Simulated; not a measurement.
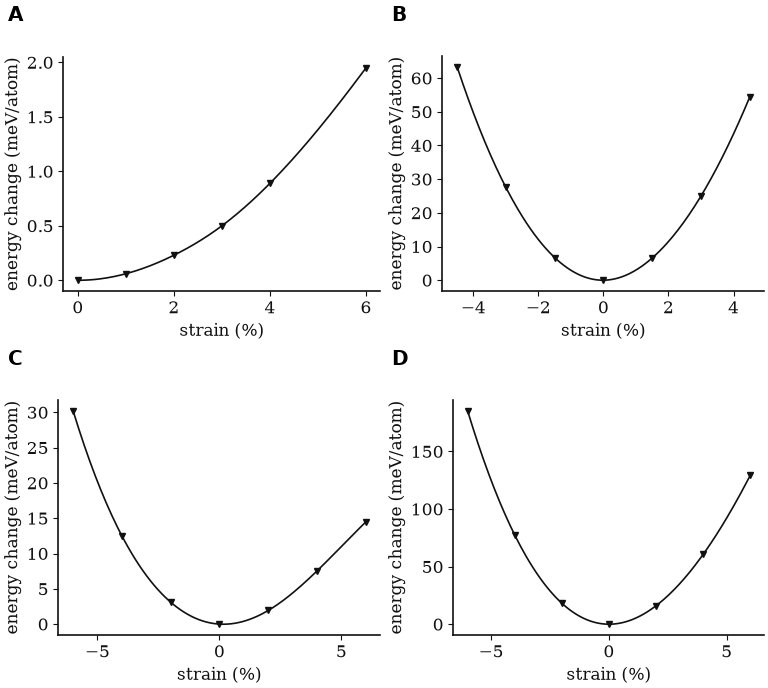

Each panel shows the energy change against strain for one of these solids: AlRu, Pm-3m (No. 221), 13.2 Å³/atom, strain kind biaxial ab; Cu, Fm-3m (No. 225), 11.3 Å³/atom, strain kind uniaxial a; MoS₂, R3m (No. 160), 17.9 Å³/atom, strain kind shear ca; ScAl, Pm-3m (No. 221), 18.7 Å³/atom, strain kind isotropic.

How it was computed, with an electronic-structure code: energy, stress and cell of a relaxed crystal along a series of strains, atoms and what the cell freedom names relaxed within the symmetry; stress is positive in compression; plane waves with PAW datasets, Γ-centred k mesh; energies extrapolated to zero smearing. Level: PBEsol, no spin polarisation.

Which panel belongs to which solid?

A is MoS₂ (energy change from 0.00 meV/atom to 1.95 meV/atom); B is AlRu (energy change from 0.00 meV/atom to 63.38 meV/atom); C is Cu (energy change from 0.00 meV/atom to 30.23 meV/atom); D is ScAl (energy change from 0 meV/atom to 185 meV/atom).

For Cu, limits of the calculation: given cell holds a small stress on this mesh.

Timing: 27 timed runs behind this (inputs of 2 to 9 atoms) needed 2.7 s to 3.4 min of wall time each (median 63 s), on one thread of various Arm Neoverse and Intel Xeon processors. The hosts were shared with other jobs. The program was a development build.
